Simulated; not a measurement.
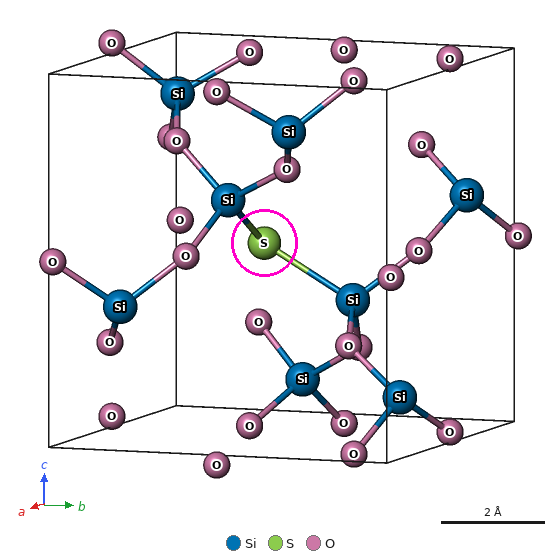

Shown here is a ball-and-stick view of the crystal, taken slightly off an axis. Lines trace the edges of the supercell. The host is SiO2, in a cell of 24 sites, and the cell is neutral. A ring marks the defect's site.

Question: Identify the point defect.

Answer: Sulfur on an oxygen site (a substitutional impurity). It is bonded to two Si in a bent arrangement at about 2.1 Å.

The atoms were relaxed in the host's cell with DFT PBEsol, scalar-relativistic, plane waves, PAW.

Timing: the PBEsol relaxation behind this (24 atoms in its input) took 20 s on 8 threads of Arm Neoverse V1, with a peak memory of 0.79 GiB. The machine was shared, so the time is rough. The program was a development build.
